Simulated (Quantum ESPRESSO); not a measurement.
# Projected density-of-states run of Cu₂S (part 2 of 2)

Cu₂S (3 atoms in the cell); Kohn-Sham DFT of a periodic cell, BEEF-vdW, DFT+U, JTH 2.0 PBE, spin-polarised (Quantum ESPRESSO 7.5); cutoff 489.81 eV, 3×3×3 k-mesh, Gaussian smearing of 0.1 eV, collinear spins. The structure derives from a Materials Project entry.

Geometry of the input (Å; fractional positions):
```
0.0000  2.7765  2.7765
2.7765  0.0000  2.7765
2.7765  2.7765  0.0000
Cu 0.2500  0.2500  0.2500
Cu 0.7500  0.7500  0.7500
S  0.0000  0.0000  0.0000
```

The program's output, continued:
```
     negative rho (up, down):  3.054E-02 3.049E-02

     total energy              =   -1052.34034120 Ry
     estimated scf accuracy    <       0.02256423 Ry

     total magnetization       =     0.01 Bohr mag/cell
     absolute magnetization    =     0.03 Bohr mag/cell

     iteration #  8     ecut=    36.00 Ry     beta= 0.05
     Davidson diagonalization with overlap
     ethr =  1.27E-05,  avg # of iterations =  2.1

     negative rho (up, down):  3.055E-02 3.049E-02

     total energy              =   -1052.34576270 Ry
     estimated scf accuracy    <       0.00033062 Ry

     total magnetization       =     0.01 Bohr mag/cell
     absolute magnetization    =     0.02 Bohr mag/cell

     iteration #  9     ecut=    36.00 Ry     beta= 0.05
     Davidson diagonalization with overlap
     ethr =  7.51E-07,  avg # of iterations =  1.5

     negative rho (up, down):  3.050E-02 3.045E-02

     total energy              =   -1052.34589394 Ry
     estimated scf accuracy    <       0.00023751 Ry

     total magnetization       =     0.01 Bohr mag/cell
     absolute magnetization    =     0.02 Bohr mag/cell

     iteration # 10     ecut=    36.00 Ry     beta= 0.05
     Davidson diagonalization with overlap
     ethr =  5.40E-07,  avg # of iterations =  1.6

     negative rho (up, down):  3.048E-02 3.041E-02

     total energy              =   -1052.34559536 Ry
     estimated scf accuracy    <       0.00053276 Ry

     total magnetization       =     0.01 Bohr mag/cell
     absolute magnetization    =     0.02 Bohr mag/cell

     iteration # 11     ecut=    36.00 Ry     beta= 0.05
     Davidson diagonalization with overlap
     ethr =  5.40E-07,  avg # of iterations =  2.0

     negative rho (up, down):  3.043E-02 3.036E-02

     total energy              =   -1052.34572521 Ry
     estimated scf accuracy    <       0.00003529 Ry

     total magnetization       =     0.00 Bohr mag/cell
     absolute magnetization    =     0.01 Bohr mag/cell

     iteration # 12     ecut=    36.00 Ry     beta= 0.05
     Davidson diagonalization with overlap
     ethr =  8.02E-08,  avg # of iterations =  2.0

     negative rho (up, down):  3.036E-02 3.029E-02

     total energy              =   -1052.34573392 Ry
     estimated scf accuracy    <       0.00000882 Ry

     total magnetization       =     0.00 Bohr mag/cell
     absolute magnetization    =     0.01 Bohr mag/cell

     iteration # 13     ecut=    36.00 Ry     beta= 0.05
     Davidson diagonalization with overlap
     ethr =  2.01E-08,  avg # of iterations =  2.0

     negative rho (up, down):  3.037E-02 3.031E-02

     total energy              =   -1052.34573617 Ry
     estimated scf accuracy    <       0.00002280 Ry

     total magnetization       =     0.00 Bohr mag/cell
     absolute magnetization    =     0.00 Bohr mag/cell

     iteration # 14     ecut=    36.00 Ry     beta= 0.05
     Davidson diagonalization with overlap
     ethr =  2.01E-08,  avg # of iterations =  1.0

     negative rho (up, down):  3.035E-02 3.033E-02

     total energy              =   -1052.34572431 Ry
     estimated scf accuracy    <       0.00001436 Ry

     total magnetization       =     0.00 Bohr mag/cell
     absolute magnetization    =     0.00 Bohr mag/cell

     iteration # 15     ecut=    36.00 Ry     beta= 0.05
     Davidson diagonalization with overlap
     ethr =  2.01E-08,  avg # of iterations =  2.2

     negative rho (up, down):  3.035E-02 3.033E-02

     total energy              =   -1052.34573298 Ry
     estimated scf accuracy    <       0.00000114 Ry

     total magnetization       =     0.00 Bohr mag/cell
     absolute magnetization    =     0.00 Bohr mag/cell

     iteration # 16     ecut=    36.00 Ry     beta= 0.05
     Davidson diagonalization with overlap
     ethr =  2.60E-09,  avg # of iterations =  1.4

     negative rho (up, down):  3.035E-02 3.033E-02

     total energy              =   -1052.34573223 Ry
     estimated scf accuracy    <       0.00000155 Ry

     total magnetization       =     0.00 Bohr mag/cell
     absolute magnetization    =     0.00 Bohr mag/cell

     iteration # 17     ecut=    36.00 Ry     beta= 0.05
     Davidson diagonalization with overlap
     ethr =  2.60E-09,  avg # of iterations =  2.0

     negative rho (up, down):  3.035E-02 3.034E-02

     total energy              =   -1052.34573266 Ry
     estimated scf accuracy    <       0.00000012 Ry

     total magnetization       =     0.00 Bohr mag/cell
     absolute magnetization    =     0.00 Bohr mag/cell

     iteration # 18     ecut=    36.00 Ry     beta= 0.05
     Davidson diagonalization with overlap
     ethr =  2.67E-10,  avg # of iterations =  1.8

     negative rho (up, down):  3.035E-02 3.034E-02

     total energy              =   -1052.34573275 Ry
     estimated scf accuracy    <       0.00000010 Ry

     total magnetization       =     0.00 Bohr mag/cell
     absolute magnetization    =     0.00 Bohr mag/cell

     iteration # 19     ecut=    36.00 Ry     beta= 0.05
     Davidson diagonalization with overlap
     ethr =  2.37E-10,  avg # of iterations =  2.0

     negative rho (up, down):  3.034E-02 3.034E-02

     total energy              =   -1052.34573287 Ry
     estimated scf accuracy    <       0.00000002 Ry

     total magnetization       =     0.00 Bohr mag/cell
     absolute magnetization    =     0.00 Bohr mag/cell

     iteration # 20     ecut=    36.00 Ry     beta= 0.05
     Davidson diagonalization with overlap
     ethr =  3.76E-11,  avg # of iterations =  1.0

     negative rho (up, down):  3.034E-02 3.034E-02

     total energy              =   -1052.34573296 Ry
     estimated scf accuracy    <       0.00000001 Ry

     total magnetization       =     0.00 Bohr mag/cell
     absolute magnetization    =     0.00 Bohr mag/cell

     iteration # 21     ecut=    36.00 Ry     beta= 0.05
     Davidson diagonalization with overlap
     ethr =  2.60E-11,  avg # of iterations =  1.6

     negative rho (up, down):  3.034E-02 3.034E-02

     total energy              =   -1052.34573304 Ry
     estimated scf accuracy    <          4.6E-09 Ry

     total magnetization       =     0.00 Bohr mag/cell
     absolute magnetization    =     0.00 Bohr mag/cell

     iteration # 22     ecut=    36.00 Ry     beta= 0.05
     Davidson diagonalization with overlap
     ethr =  1.05E-11,  avg # of iterations =  3.0

     negative rho (up, down):  3.034E-02 3.034E-02

     total energy              =   -1052.34573311 Ry
     estimated scf accuracy    <       0.00000005 Ry

     total magnetization       =     0.00 Bohr mag/cell
     absolute magnetization    =     0.00 Bohr mag/cell

     iteration # 23     ecut=    36.00 Ry     beta= 0.05
     Davidson diagonalization with overlap
     ethr =  1.05E-11,  avg # of iterations =  2.5

     negative rho (up, down):  3.034E-02 3.034E-02

     total energy              =   -1052.34573319 Ry
     estimated scf accuracy    <          7.1E-09 Ry

     total magnetization       =     0.00 Bohr mag/cell
     absolute magnetization    =     0.00 Bohr mag/cell

     iteration # 24     ecut=    36.00 Ry     beta= 0.05
     Davidson diagonalization with overlap
     ethr =  1.05E-11,  avg # of iterations =  2.0

     negative rho (up, down):  3.034E-02 3.034E-02

     total energy              =   -1052.34573325 Ry
     estimated scf accuracy    <          3.0E-09 Ry

     total magnetization       =     0.00 Bohr mag/cell
     absolute magnetization    =     0.00 Bohr mag/cell

     iteration # 25     ecut=    36.00 Ry     beta= 0.05
     Davidson diagonalization with overlap
     ethr =  6.76E-12,  avg # of iterations =  1.5

     negative rho (up, down):  3.034E-02 3.034E-02

     total energy              =   -1052.34573332 Ry
     estimated scf accuracy    <          2.2E-09 Ry

     total magnetization       =     0.00 Bohr mag/cell
     absolute magnetization    =     0.00 Bohr mag/cell

     iteration # 26     ecut=    36.00 Ry     beta= 0.05
     Davidson diagonalization with overlap
     ethr =  5.10E-12,  avg # of iterations =  2.0

     negative rho (up, down):  3.034E-02 3.034E-02

     total energy              =   -1052.34573337 Ry
     estimated scf accuracy    <          3.0E-09 Ry

     total magnetization       =     0.00 Bohr mag/cell
     absolute magnetization    =     0.00 Bohr mag/cell

     iteration # 27     ecut=    36.00 Ry     beta= 0.05
     Davidson diagonalization with overlap
     ethr =  5.10E-12,  avg # of iterations =  2.0

     negative rho (up, down):  3.034E-02 3.034E-02

     total energy              =   -1052.34573343 Ry
     estimated scf accuracy    <          1.1E-09 Ry

     total magnetization       =     0.00 Bohr mag/cell
     absolute magnetization    =     0.00 Bohr mag/cell

     iteration # 28     ecut=    36.00 Ry     beta= 0.05
     Davidson diagonalization with overlap
     ethr =  2.49E-12,  avg # of iterations =  2.0

     negative rho (up, down):  3.034E-02 3.034E-02

     total energy              =   -1052.34573347 Ry
     estimated scf accuracy    <          1.1E-09 Ry

     total magnetization       =     0.00 Bohr mag/cell
     absolute magnetization    =     0.00 Bohr mag/cell

     iteration # 29     ecut=    36.00 Ry     beta= 0.05
     Davidson diagonalization with overlap
     ethr =  2.49E-12,  avg # of iterations =  2.0

     negative rho (up, down):  3.034E-02 3.034E-02

     Magnetic moment per site  (integrated on atomic sphere of radius R)
     atom   1 (R=0.253)  charge= 17.5537  magn=  0.0000
     atom   2 (R=0.253)  charge= 17.5537  magn=  0.0000
     atom   3 (R=0.253)  charge=  4.2200  magn=  0.0001

     End of self-consistent calculation

     =================== HUBBARD OCCUPATIONS ===================
     ------------------------ ATOM    1 ------------------------
     Tr[ns(  1)] (up, down, total) =   4.86240  4.86237  9.72477
     Atomic magnetic moment for atom   1 =   0.00002
     SPIN  1
     eigenvalues:
       0.966  0.966  0.977  0.977  0.977
     eigenvectors (columns):
      -0.620 -0.785  0.000 -0.000  0.000
      -0.000  0.000 -0.297 -0.317 -0.901
      -0.000 -0.000 -0.616 -0.657  0.434
       0.785 -0.620 -0.000  0.000 -0.000
       0.000 -0.000  0.730 -0.684  0.000
     occupation matrix ns (before diag.):
       0.966 -0.000 -0.000  0.000  0.000
      -0.000  0.977 -0.000  0.000  0.000
      -0.000 -0.000  0.977  0.000  0.000
       0.000  0.000  0.000  0.966 -0.000
       0.000  0.000  0.000 -0.000  0.977
     SPIN  2
     eigenvalues:
       0.966  0.966  0.977  0.977  0.977
     eigenvectors (columns):
      -0.635  0.772  0.000 -0.000 -0.000
      -0.000 -0.000 -0.295 -0.329  0.897
      -0.000 -0.000 -0.610 -0.658 -0.442
       0.772  0.635 -0.000  0.000  0.000
       0.000  0.000  0.736 -0.677 -0.006
     occupation matrix ns (before diag.):
       0.966 -0.000 -0.000  0.000  0.000
      -0.000  0.977 -0.000  0.000  0.000
      -0.000 -0.000  0.977  0.000  0.000
       0.000  0.000  0.000  0.966 -0.000
       0.000  0.000  0.000 -0.000  0.977
     ------------------------ ATOM    2 ------------------------
     Tr[ns(  2)] (up, down, total) =   4.86240  4.86237  9.72477
     Atomic magnetic moment for atom   2 =   0.00002
     SPIN  1
     eigenvalues:
       0.966  0.966  0.977  0.977  0.977
     eigenvectors (columns):
       0.619  0.785  0.000  0.000  0.000
       0.000 -0.000 -0.294  0.387 -0.874
       0.000  0.000 -0.594  0.642  0.484
      -0.785  0.619 -0.000 -0.000 -0.000
      -0.000 -0.000  0.748  0.662  0.041
     occupation matrix ns (before diag.):
       0.966 -0.000 -0.000  0.000  0.000
      -0.000  0.977 -0.000  0.000  0.000
      -0.000 -0.000  0.977  0.000  0.000
       0.000  0.000  0.000  0.966 -0.000
       0.000  0.000  0.000 -0.000  0.977
     SPIN  2
     eigenvalues:
       0.966  0.966  0.977  0.977  0.977
     eigenvectors (columns):
       0.631  0.776  0.000  0.000  0.000
       0.000 -0.000 -0.312  0.720 -0.620
       0.000 -0.000 -0.605  0.353  0.714
      -0.776  0.631 -0.000  0.000 -0.000
      -0.000  0.000  0.733  0.597  0.326
     occupation matrix ns (before diag.):
       0.966 -0.000 -0.000  0.000  0.000
      -0.000  0.977 -0.000  0.000  0.000
      -0.000 -0.000  0.977  0.000  0.000
       0.000  0.000  0.000  0.966 -0.000
       0.000  0.000  0.000 -0.000  0.977

     Number of occupied Hubbard levels =   19.4495

 ------ SPIN UP ------------

          k = 0.0000 0.0000 0.0000 (  1067 PWs)   bands (ev):

   -97.8256 -97.8215 -55.0297 -55.0297 -55.0297 -55.0087 -55.0087 -55.0087
    -0.8088   7.8293   7.8293   7.8293   9.2222   9.2222  10.6810  10.6810
    10.6810  11.2538  11.2538  13.8558  14.0242  14.0242  14.0242  18.1170
    18.1170  18.1170  23.7972  24.5239  24.5239  25.5846  25.5846  25.5846
    29.5407  36.5476

          k = 0.2357 0.2357-0.2357 (  1059 PWs)   bands (ev):

   -97.8251 -97.8228 -55.0254 -55.0242 -55.0242 -55.0149 -55.0134 -55.0134
    -0.2656   7.1866   8.1379   8.1379   9.5897   9.5897  10.2476  10.3343
    10.3343  10.5936  10.5936  11.1615  13.4117  13.4117  15.3017  19.3172
    19.3172  19.4570  23.5561  23.5561  23.6183  28.9458  29.3915  29.3915
    30.1018  31.7952

          k = 0.4714 0.0000-0.0000 (  1030 PWs)   bands (ev):

   -97.8250 -97.8247 -55.0293 -55.0293 -55.0270 -55.0115 -55.0058 -55.0058
    -0.0591   6.8423   8.4894   8.4894   9.4935   9.5843   9.8992  10.2122
    10.2122  10.7633  11.2561  11.8920  11.9497  11.9497  16.5638  16.8506
    20.9236  21.4615  21.4615  24.9110  28.4604  28.4604  29.0202  29.9327
    29.9327  30.2820

          k =-0.0000-0.4714 0.4714 (  1063 PWs)   bands (ev):

   -97.8243 -97.8235 -55.0326 -55.0251 -55.0250 -55.0145 -55.0134 -55.0064
     0.1093   7.3934   7.7962   8.4719   9.5328   9.8461   9.8778  10.2766
    10.2843  10.3392  10.4827  10.7693  11.7799  12.3685  16.7910  19.5287
    19.9796  21.6502  22.1838  23.0455  27.5492  28.3462  29.0683  29.2229
    29.5396  32.5069

 ------ SPIN DOWN ----------

          k = 0.0000 0.0000 0.0000 (  1067 PWs)   bands (ev):

   -97.8255 -97.8214 -55.0296 -55.0296 -55.0296 -55.0086 -55.0086 -55.0086
    -0.8087   7.8294   7.8294   7.8294   9.2223   9.2223  10.6812  10.6812
    10.6812  11.2539  11.2539  13.8558  14.0244  14.0244  14.0244  18.1169
    18.1169  18.1169  23.7971  24.5240  24.5240  25.5845  25.5845  25.5845
    29.5406  36.5478

          k = 0.2357 0.2357-0.2357 (  1059 PWs)   bands (ev):

   -97.8250 -97.8227 -55.0253 -55.0241 -55.0241 -55.0148 -55.0133 -55.0133
    -0.2654   7.1866   8.1380   8.1380   9.5898   9.5898  10.2478  10.3344
    10.3344  10.5937  10.5937  11.1616  13.4118  13.4118  15.3017  19.3172
    19.3172  19.4571  23.5562  23.5562  23.6183  28.9459  29.3916  29.3916
    30.1018  31.7952

          k = 0.4714 0.0000-0.0000 (  1030 PWs)   bands (ev):

   -97.8249 -97.8246 -55.0292 -55.0292 -55.0268 -55.0114 -55.0057 -55.0057
    -0.0589   6.8424   8.4896   8.4896   9.4935   9.5844   9.8992  10.2123
    10.2123  10.7635  11.2562  11.8921  11.9498  11.9498  16.5638  16.8506
    20.9237  21.4615  21.4615  24.9111  28.4605  28.4605  29.0202  29.9327
    29.9327  30.2819

          k =-0.0000-0.4714 0.4714 (  1063 PWs)   bands (ev):

   -97.8242 -97.8234 -55.0325 -55.0250 -55.0249 -55.0144 -55.0133 -55.0063
     0.1095   7.3935   7.7963   8.4720   9.5330   9.8462   9.8778  10.2767
    10.2843  10.3394  10.4828  10.7694  11.7800  12.3686  16.7910  19.5287
    19.9797  21.6502  22.1838  23.0455  27.5493  28.3463  29.0683  29.2229
    29.5396  32.5069

     the Fermi energy is    14.0549 ev

!    total energy              =   -1052.34573386 Ry
     total all-electron energy =     -1052.345734 Ry
     estimated scf accuracy    <          5.2E-10 Ry
     smearing contrib. (-TS)   =      -0.00042244 Ry
     internal energy E=F+TS    =   -1052.34531141 Ry

     The total energy is F=E-TS. E is the sum of the following terms:
     one-electron contribution =    -618.59747749 Ry
     hartree contribution      =     221.27808332 Ry
     xc contribution           =     -72.22945136 Ry
     ewald contribution        =    -441.01265365 Ry
     Hubbard energy            =       0.08843280 Ry
     one-center paw contrib.   =    -141.87224504 Ry

     total magnetization       =     0.00 Bohr mag/cell
     absolute magnetization    =     0.00 Bohr mag/cell

     convergence has been achieved in  29 iterations

     negative rho (up, down):  3.034E-02 3.034E-02

     Forces acting on atoms (cartesian axes, Ry/au):

     atom    1 type  1   force =     0.00000000    0.00000000    0.00000000
     atom    2 type  2   force =    -0.00000000    0.00000000    0.00000000
     atom    3 type  3   force =     0.00000000    0.00000000    0.00000000

     Total force =     0.000000     Total SCF correction =     0.000000

     Computing stress (Cartesian axis) and pressure

     negative rho (up, down):  3.034E-02 3.034E-02
          total   stress  (Ry/bohr**3)                   (kbar)     P=      130.18
   0.00088496   0.00000000   0.00000000          130.18        0.00        0.00
   0.00000000   0.00088496  -0.00000000            0.00      130.18       -0.00
   0.00000000  -0.00000000   0.00088496            0.00       -0.00      130.18

=------------------------------------------------------------------------------=
   JOB DONE.
=------------------------------------------------------------------------------=
```

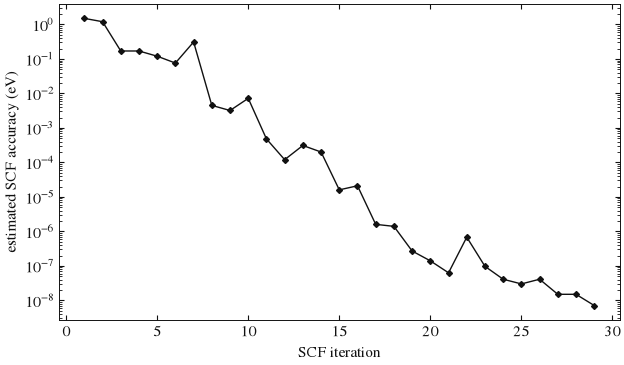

**Figure 1.** Convergence of the self-consistent field: estimated SCF accuracy against the iteration. The field takes 29 iterations in all.

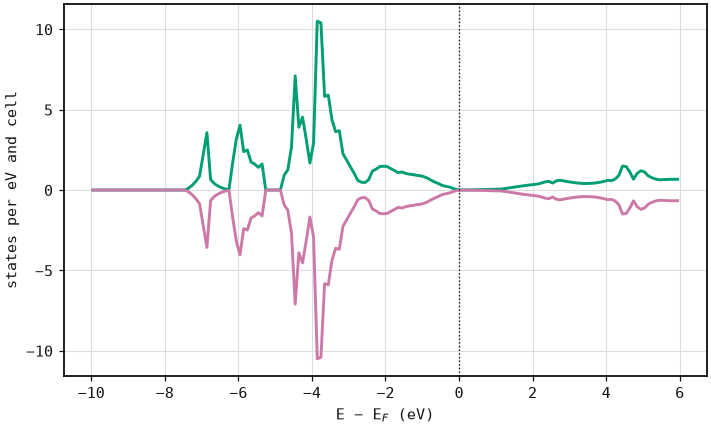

**Figure 2.** Density of states from the levels on the mesh of the run, whose fine structure reflects that mesh, with energies from the Fermi level of the run (spin down drawn downwards). At the top of the window the curve may fall because the computed bands end.

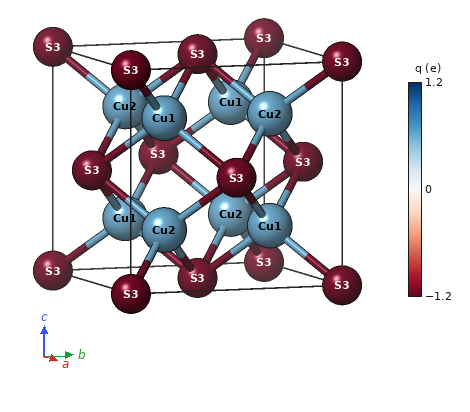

**Figure 3.** Löwdin charges, as the colour of each atom (ball-and-stick view of the cell 4 times as large as that of the calculation, set on its symmetry axes, seen slightly off an axis; atoms are numbered from 1 in the order of the input). By element: Cu +0.61 and S −1.16 e.

Key numbers:

```csv
quantity,value
outcome,converged
space group (tolerance 0.01 Å),Fm-3m (225)
electrons treated,44
free energy,−14317.8931 eV
Fermi energy,14.055 eV
gap on the k-point mesh,none (metallic)
net moment of the cell,0.00 μB
integrated absolute moment,0.00 μB
pressure,13.02 GPa
largest force (length of the vector),under 0.001 eV/Å
hardware,"1 thread of Arm Neoverse V2, 24 GiB of memory available, shared host"
wall time,3.8 min
peak memory,0.11 GiB
```

Settings chosen away from the usual ones: smearing set to gaussian (from cold); width set to 0.1 (from 0.2); mixing_beta set to 0.05. The record of the run, not the program, notes: potentials made for another functional. Notes on the run: negative rho. Points of doubt noted for this run: coarse mesh; potentials made for another functional. The k-point mesh is coarse for a cell of this size, so the results may not be converged.
